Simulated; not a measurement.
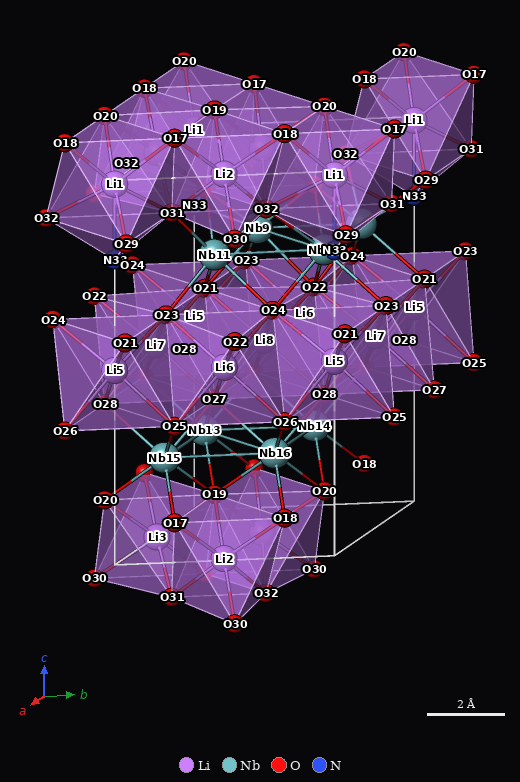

The structure (polyhedral view of the cell of the calculation, seen slightly off an axis; polyhedra are completed across the faces of the cell; atoms are numbered from 1 in the order of the input). An atom can appear more than once, as a periodic image.

**What a change does: single-point calculation on Li₈Nb₈NO₁₆**

System: Li₈Nb₈NO₁₆ (defect cell, 33 atoms in the cell).
Method of run A: DFT PBE, scalar-relativistic, plane waves, PAW, spin-polarised.

The structure derives from an entry of the Crystallography Open Database. Text and figures count atoms from 1; the logs count them from 0 in places.

**Input, run A**
```yaml
crystal:
  lattice:
    - [5.842, 0.0, 0.0]
    - [-2.921, 5.05932, 0.0]
    - [0.0, 0.0, 10.459]
  atoms:
    - { symbol: Li, position: [0.0004755176, -0.0001234034, -0.0097061228], spin: 0.2 }
    - { symbol: Li, position: [-0.0137358154, 0.4927000542, 0.0027431646] }
    - { symbol: Li, position: [0.5074935237, 0.0139730607, 0.0026680284] }
    - { symbol: Li, position: [0.5075144451, 0.4927753462, 0.0026686824] }
    - { symbol: Li, position: [0.0004043895, -0.0002036851, 0.5058017883] }
    - { symbol: Li, position: [-0.003779538, 0.4977149505, 0.5016386985] }
    - { symbol: Li, position: [0.5024427932, 0.00392098, 0.5016490033] }
    - { symbol: Li, position: [0.5024558381, 0.4978013091, 0.5016481794] }
    - { symbol: Nb, position: [0.1758767134, 0.350711481, 0.7508261114] }
    - { symbol: Nb, position: [0.1758414545, 0.8243355601, 0.750852884] }
    - { symbol: Nb, position: [0.667071874, 0.3331376441, 0.7518489796], spin: 0.05 }
    - { symbol: Nb, position: [0.6494785353, 0.8243582157, 0.750830918] }
    - { symbol: Nb, position: [0.3330751216, 0.1661431949, 0.2513324294] }
    - { symbol: Nb, position: [0.3337103859, 0.6664625418, 0.2508943745] }
    - { symbol: Nb, position: [0.834022186, 0.1661377528, 0.2513535798] }
    - { symbol: Nb, position: [0.8340400945, 0.6671148377, 0.2513347157] }
    - { symbol: O, position: [0.1668303422, 0.3327839993, 0.1254582887] }
    - { symbol: O, position: [0.1668579576, 0.8333144915, 0.1254524561] }
    - { symbol: O, position: [0.6670528684, 0.3331443351, 0.1282961331] }
    - { symbol: O, position: [0.6673683186, 0.833321562, 0.1254497831] }
    - { symbol: O, position: [0.3434897933, 0.1713510852, 0.6220526994] }
    - { symbol: O, position: [0.3337179128, 0.6664594298, 0.6123957211] }
    - { symbol: O, position: [0.8288347774, 0.1713206821, 0.6220198773] }
    - { symbol: O, position: [0.8288529276, 0.6567014499, 0.6220448428] }
    - { symbol: O, position: [0.1666353758, 0.3322737701, 0.3762488212] }
    - { symbol: O, position: [0.1666467858, 0.8335370945, 0.3762378234] }
    - { symbol: O, position: [0.6670536968, 0.3331491961, 0.3765166271] }
    - { symbol: O, position: [0.6678866736, 0.8335266187, 0.3762581177] }
    - { symbol: O, position: [0.3815593484, 0.1904360871, 0.884489709], spin: 0.2 }
    - { symbol: O, position: [0.3337472631, 0.6664623376, 0.8785593074] }
    - { symbol: O, position: [0.8098201941, 0.1903850608, 0.8844835228], spin: 0.2 }
    - { symbol: O, position: [0.809894891, 0.6186568047, 0.8844956249], spin: 0.2 }
    - { symbol: "N", position: [0.0004001289, -0.0001784903, 0.7939955142], spin: 0.06 }
magnetization:
  spin_polarized: true
basis:
  ecutwfc: 420
  fft_grid_basis: typed
kpoints:
  mp_grid: { grid: [3, 3, 1] }
hamiltonian:
  xc: pbe
  pseudopotentials: { kind: paw }
scf:
  occupations: { method: gaussian, width: 0.05 }
output:
  forces: true
  stress: false
  eigenvalues: true
  bader: true
  write_density: true
  volumetric_format: npy
  populations: true
```

Launched with:
```bash
dft run input.yaml --threads 4 --pin off --max-ram 10240MiB --backend cpu --events-out ev --progress --plain --runs-dir out
```

Hardware: 4 threads of Intel Xeon @ 2.50GHz (Skylake/Cascade Lake), 128 GiB of memory available, shared host.

**Output, shortened to warnings, some set-up lines, iterations and results (run A)**
```
Basis set: ecut = 420 eV, 6035 PW (Γ), exchange–correlation on 80×80×144 points (8 copies of the dense FFT grid, shifted against one another)
Symmetry: 1 space group operations
k-points: 5 of 9 (time reversal used)
Initial density: superposition of atomic densities (chi_scale 0.1, normalization cell, long waves kept (reshape's long-wave potential 0.19 eV rms))
[...]
SCF iter   1: F=—  HF=-47540.282558 eV  |F-HF|=—  |Δ(HF+E_count)|=         —  Δρ=3.45e-2 (↑3.45e-2 ↓3.38e-2)  dr2=1.65e1  dr2_m=8.07e-2  M=0.813 μB ∫|m|=0.854 μB  β_m=0.30  …
SCF iter   2: F=—  HF=-47541.375831 eV  |F-HF|=—  |Δ(HF+E_count)|=    1.09e0  Δρ=2.33e-2 (↑2.33e-2 ↓2.21e-2)  dr2=6.14e0  dr2_m=3.34e-2  M=0.778 μB ∫|m|=0.818 μB  β_m=0.51  …
SCF iter   3: F=—  HF=-47548.591814 eV  |F-HF|=—  |Δ(HF+E_count)|=    7.22e0  Δρ=1.30e-2 (↑9.05e-3 ↓1.30e-2)  dr2=1.52e0  dr2_m=4.44e-2  M=0.649 μB ∫|m|=0.669 μB  β_m=0.72  …
SCF iter   4: F=—  HF=-47549.975684 eV  |F-HF|=—  |Δ(HF+E_count)|=    1.38e0  Δρ=5.48e-3 (↑5.23e-3 ↓5.48e-3)  dr2=7.27e-1  dr2_m=1.89e-3  M=0.531 μB ∫|m|=0.546 μB  β_m=0.74  …
SCF iter   5: F=—  HF=-47549.954046 eV  |F-HF|=—  |Δ(HF+E_count)|=   2.16e-2  Δρ=2.99e-3 (↑2.49e-3 ↓2.99e-3)  dr2=2.25e-1  dr2_m=2.48e-3  M=0.730 μB ∫|m|=0.737 μB  β_m=0.68  …
[... 7 lines ...]
SCF iter  13: F=—  HF=-47549.927034 eV  |F-HF|=—  |Δ(HF+E_count)|=   3.66e-7  Δρ=4.76e-6 (↑4.00e-6 ↓4.76e-6)  dr2=3.92e-7  dr2_m=9.54e-9  M=0.737 μB ∫|m|=0.750 μB  β_m=0.77  …
SCF iter  14: F=—  HF=-47549.927034 eV  |F-HF|=—  |Δ(HF+E_count)|=   5.62e-8  Δρ=3.06e-6 (↑2.22e-6 ↓3.06e-6)  dr2=2.33e-7  dr2_m=2.80e-9  M=0.738 μB ∫|m|=0.750 μB  β_m=0.75  …
SCF iter  15: F=—  HF=-47549.927034 eV  |F-HF|=—  |Δ(HF+E_count)|=   1.36e-9  Δρ=1.24e-6 (↑1.01e-6 ↓1.24e-6)  dr2=2.83e-8  dr2_m=2.91e-10  M=0.738 μB ∫|m|=0.750 μB  β_m=0.80  …
SCF iter  16: F=-47549.927034 eV  HF=-47549.927034 eV  |F-HF|=3.43e-9  |Δ(HF+E_count)|=   2.70e-9  Δρ=5.13e-7 (↑4.89e-7 ↓5.13e-7)  dr2=4.24e-9  dr2_m=3.39e-11  M=0.738 μB …
SCF 1 converged in 16 iterations: F = -47549.927034 eV  dr2 = 4.24e-9
SCF converged after 16 iterations
Magnetization: 0.7376 μB (114.8688 up, 114.1312 down)
Absolute magnetization: 0.7506 μB (∫|ρ↑−ρ↓|, with the PAW one-centre terms)
Spin contamination: 0.0152 ħ² per cell (⟨S²⟩ above its minimum at these occupations)
Per-site moments (μB) at R_I (Å): [(0.00029891000361376954, 0.8468974043311499), (0.0009392193882991, 0.8136612517454768), (0.0009390673912187165, 0.8134994101656039), (0.0009386280355263035, 0.813498653741226), (0.0003062593562383885, 0.8741283022753775), (0.0001126526165928192, …
Free energy (F): -47549.927034 eV
Harris-Foulkes:  -47549.927034 eV  (|F-HF|=3.43e-9)
Internal energy: -47549.920480 eV  (E = F + TS)
E sigma→0 (E₀):  -47549.923757 eV
Entropy (-TS):   -0.006554 eV (-0.199 meV/atom)
Fermi energy:    12.872475 eV
--- Per-component energies (eV) ---
  E_band       = -1277.807977
  E_kinetic    = 6328.836935
  E_local      = -13314.712959  (includes V_loc(G=0)·N_el)
  E_nonlocal   = 1492.795551
  E_hartree    = 4598.062781
  E_xc         = -2757.631730
  E_vxc        = -3433.431977  (∫ρ·V_xc dr)
  E_paw        = -27408.700147  (= ΣΔE_a)
  E_vpaw       = -1547.461234  (= ΣTr[D̂ρ^β])
  E_aug_tail   = 0.039589  (compensation charges beyond the density's cutoff)
  E_ewald      = -16488.610500
  E_smearing   = -0.006554  (= −TS)
  E_closure    = 0.000000  (closes the sum)
  Σ components = -47549.927034   (vs F -47549.927034, Δ=0.00e0)
--- Forces (eV/Å), atoms counted from 1 ---
  atom   1  Li    -0.00036630    -0.00050114    -0.00197248
[...]
```

Run B used a changed input.

**The two runs side by side**

```tsv
quantity	run A	run B
outcome	converged	converged
free energy per atom (eV)	−1440.9069	−1440.5086
gap on the mesh (eV)	0.00	1.43
net moment of the cell (μB)	0.74	0.00
absolute moment of the cell (μB)	0.75	0.00
largest force (eV/Å)	0.010	0.658
SCF iterations	16	14
irreducible k-points	5	5
plane waves at Γ	6035	6035
wall time (shared host)	3 min	2.9 min
```

Which change of the input explains these differences?

The change (lines with − go, lines with + come):
```diff
+total_charge: -1
```

The total energies belong to different systems, so their difference says nothing on which is more stable or more accurate. A gap of 1.43 eV opens on the mesh, where run A has none. The net moment of the cell goes from 0.74 to 0.00 μB. The largest force goes from 0.010 to 0.658 eV/Å. A charged cell is computed with a uniform neutralising background, so its energy and pressure depend on the cell and aren't those of a real crystal. The SCF takes 14 iterations against 16.

**Output, shortened to warnings, some set-up lines, iterations and results (run B)**
```
WARN: the starting moments were not kept: the SCF closed with an absolute magnetisation of 9.9e-7 μB, where they sum to 0.91 μB in size (6 sites). That is at most 0.1 of that sum. Measured as dr2_m measures the in/out step, that magnetisation stands 7.4e-14 eV from none, at or under the dr2_threshold of 1.0e-7 eV: it is no larger than a step whose dr2_m would equal this threshold. The system may …
Basis set: ecut = 420 eV, 6035 PW (Γ), exchange–correlation on 80×80×144 points (8 copies of the dense FFT grid, shifted against one another)
Symmetry: 1 space group operations
k-points: 5 of 9 (time reversal used)
Initial density: superposition of atomic densities (chi_scale 0.1, normalization cell, long waves kept (reshape's long-wave potential 0.19 eV rms))
[...]
SCF iter   1: F=—  HF=-47526.238629 eV  |F-HF|=—  |Δ(HF+E_count)|=         —  Δρ=3.49e-2 (↑3.49e-2 ↓3.10e-2)  dr2=1.49e1  dr2_m=9.28e-2  M=0.000 μB ∫|m|=0.107 μB  β_m=0.30  …
SCF iter   2: F=—  HF=-47527.522601 eV  |F-HF|=—  |Δ(HF+E_count)|=    1.28e0  Δρ=2.26e-2 (↑2.26e-2 ↓2.26e-2)  dr2=5.87e0  dr2_m=4.94e-2  M=0.000 μB ∫|m|=0.078 μB  β_m=0.52  …
SCF iter   3: F=—  HF=-47535.736426 eV  |F-HF|=—  |Δ(HF+E_count)|=    8.21e0  Δρ=1.03e-2 (↑9.41e-3 ↓1.03e-2)  dr2=1.18e0  dr2_m=5.44e-3  M=0.000 μB ∫|m|=0.034 μB  β_m=0.66  …
SCF iter   4: F=—  HF=-47536.820916 eV  |F-HF|=—  |Δ(HF+E_count)|=    1.08e0  Δρ=4.32e-3 (↑4.32e-3 ↓4.27e-3)  dr2=2.92e-1  dr2_m=2.44e-4  M=0.000 μB ∫|m|=0.011 μB  β_m=0.73  …
SCF iter   5: F=—  HF=-47536.791892 eV  |F-HF|=—  |Δ(HF+E_count)|=   2.90e-2  Δρ=2.17e-3 (↑2.15e-3 ↓2.17e-3)  dr2=6.78e-2  dr2_m=1.05e-5  M=0.000 μB ∫|m|=0.004 μB  β_m=0.69  …
[... 5 lines ...]
SCF iter  11: F=—  HF=-47536.783692 eV  |F-HF|=—  |Δ(HF+E_count)|=   2.72e-6  Δρ=1.63e-5 (↑1.62e-5 ↓1.63e-5)  dr2=5.68e-6  dr2_m=1.57e-10  M=0.000 μB ∫|m|=0.000 μB  β_m=0.80  …
SCF iter  12: F=—  HF=-47536.783691 eV  |F-HF|=—  |Δ(HF+E_count)|=   8.51e-7  Δρ=6.92e-6 (↑6.89e-6 ↓6.92e-6)  dr2=1.12e-6  dr2_m=4.99e-11  M=0.000 μB ∫|m|=0.000 μB  β_m=0.79  …
SCF iter  13: F=—  HF=-47536.783691 eV  |F-HF|=—  |Δ(HF+E_count)|=   1.51e-7  Δρ=2.70e-6 (↑2.69e-6 ↓2.70e-6)  dr2=1.56e-7  dr2_m=1.38e-12  M=0.000 μB ∫|m|=0.000 μB  β_m=0.83  …
SCF iter  14: F=-47536.783691 eV  HF=-47536.783691 eV  |F-HF|=6.27e-8  |Δ(HF+E_count)|=  6.40e-10  Δρ=2.30e-6 (↑2.29e-6 ↓2.30e-6)  dr2=7.81e-8  dr2_m=5.23e-13  M=0.000 μB …
SCF 1 converged in 14 iterations: F = -47536.783691 eV  dr2 = 7.81e-8
WARN: the starting moments were not kept: the SCF closed with an absolute magnetisation of 9.9e-7 μB, where they sum to 0.91 μB in size (6 sites). That is at most 0.1 of that sum. Measured as dr2_m measures the in/out step, that magnetisation stands 7.4e-14 eV from none, at or under the …
SCF converged after 14 iterations
Magnetization: 0.0000 μB (115.0000 up, 115.0000 down)
Absolute magnetization: 0.0000 μB (∫|ρ↑−ρ↓|, with the PAW one-centre terms)
Spin contamination: 0.0000 ħ² per cell (⟨S²⟩ above its minimum at these occupations)
[...]
```

For run A: The k-point mesh may be coarse for a cell of this size, so the results may not be converged. For run B: Warnings: starting moments were lost or changed. The cell is charged and computed with a neutralising background, so its energy and pressure depend on the cell and aren't those of a real crystal.
